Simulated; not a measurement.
CsEuCl$_{3}$

Input file:

```
crystal:
  lattice:
    - [5.6797892409, 0.0, 0.0]
    - [0.0, 5.6797892409, 0.0]
    - [0.0, 0.0, 5.6779625585]
  atoms:
    - { symbol: Cs, position: [0.0, 0.0, 0.0009988612] }
    - { symbol: Eu, position: [0.5, 0.5, 0.4977142745], spin: 7.5 }
    - { symbol: Cl, position: [0.5, 0.5, 0.9971784598] }
    - { symbol: Cl, position: [0.0, 0.5, 0.4950542023] }
    - { symbol: Cl, position: [0.5, 0.0, 0.4950542023] }
basis:
  ecutwfc: 420
kpoints:
  mp_grid: { grid: [4, 4, 4] }
hamiltonian:
  xc: pbe
scf:
  occupations: { method: gaussian, width: 0.02 }
  lower_state_search: "off"
output:
  forces: true
  stress: true
  eigenvalues: true
  populations: true
  hubbard: { sites: [{ species: Eu, l: f }] }
  write_density: true
  write_potential: true
  elf: true
  volumetric_format: npy
magnetization:
  spin_polarized: true
relax:
  adjacent_minimum: "off"
  f_tol: 0.005
  max_steps: 80
  cell: { stress_tol: 0.05 }
```

Launched as:

```sh
dft run input.yaml --threads 8 --pin off --max-ram 14336MiB --backend cpu --events-out ev --progress --plain --runs-dir out
```

Below, planes, directions and counts refer to the conventional cell (a = 5.68 Å, b = 5.68 Å, c = 5.68 Å, α = 90.00°, β = 90.00°, γ = 90.00°).

Space group P4mm; no Hubbard U on the f states and no spin–orbit coupling; spin-polarised.

These are results of DFT PBE, scalar-relativistic, plane waves, PAW, not measurements.

The density is the valence pseudo-density of a PAW calculation; it isn't the true density close to the nuclei.

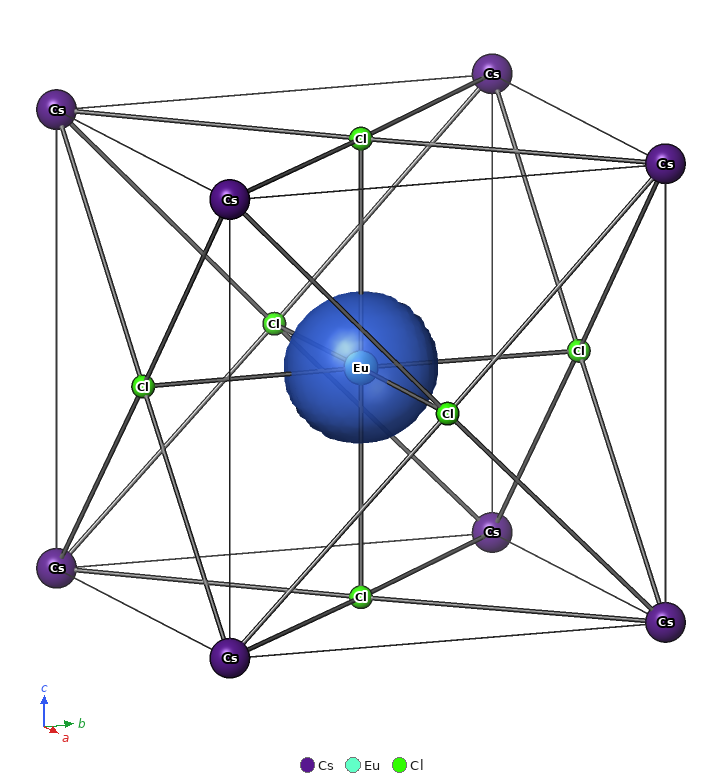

Figure 1. Isosurfaces of the magnetisation density (up minus down) at +0.2 (blue) and −0.2 e/Å³ (red), seen slightly off an axis. Sticks mark near contacts.

Where is the spin, and how is it ordered?

Answer. The spin density sits on Eu: +6.8 μB in one cell of 5 atoms: parallel moments, as they must be, since the calculation's own cell holds one magnetic site. The cell of the calculation (5 atoms) carries 7.0 μB of net spin moment. Only one sign reaches the isovalue.

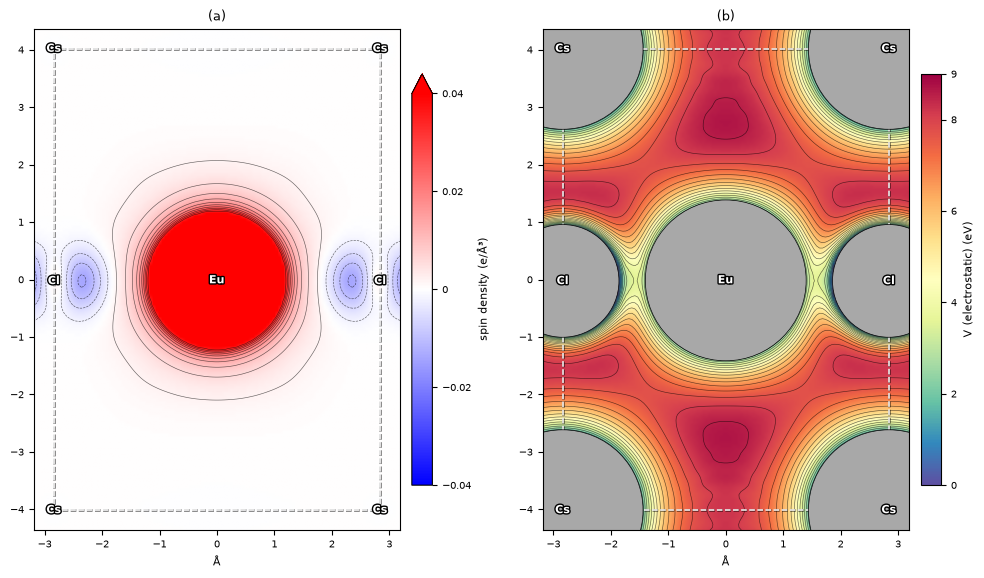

Figure 2. (a) magnetisation density (up minus down); (b) electrostatic potential (local pseudopotential plus Hartree) felt by an electron on the (011̄) plane of the conventional cell. Grey discs cover the atomic cores in the potential map.

Describe what can be read from this map.

Answer. Atoms in the plane: Cs, Eu and Cl.

Outside the cores the potential energy rises away from the atoms and is highest about 2.1 Å from the nearest atoms; its zero is arbitrary.

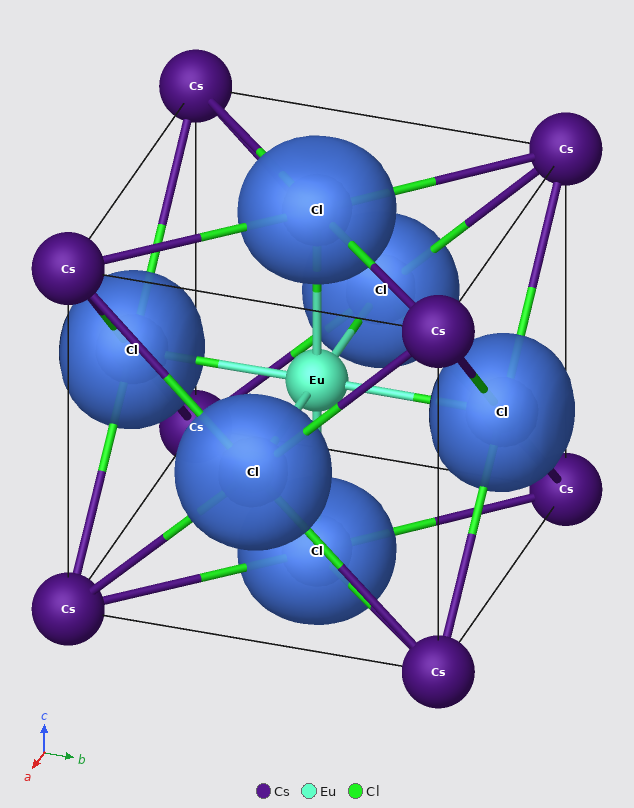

Figure 3. Isosurface of the ELF at 0.8 (blue), seen at an oblique angle. Core shells and regions of very low density are left out. Sticks mark near contacts.

Identify the bonds, lone pairs and shells in this picture.

Answer. At this value the surface marks out three regions wrapped around Cl (the valence shell of each), counted in one cell of 5 atoms. Regions shared between cells count once.


Eu–Cl (2.84 Å): the ELF peaks at about 0.85 in the valence shell of Cl, 0.8 Å from its nucleus, and drops to about 0.10 between the two atoms: no shared electron pair shows on this line. Cs–Cl (3.99 Å): the ELF is about 0 at the midpoint (a closed-shell, largely ionic contact).

Metal or insulator at this level of theory?

Answer. It is gapped, with a Kohn–Sham gap of 0.62 eV on the k-point mesh (the band edges may lie off the mesh, which would make the gap smaller).

Cost: the PBE cell relaxation behind this (5 atoms in its input) took 10 s of wall time on 8 threads of Intel Xeon Platinum 8488C (Sapphire Rapids), with a peak memory of 0.82 GiB. The host was shared, so the time is rough. The program was a development build.
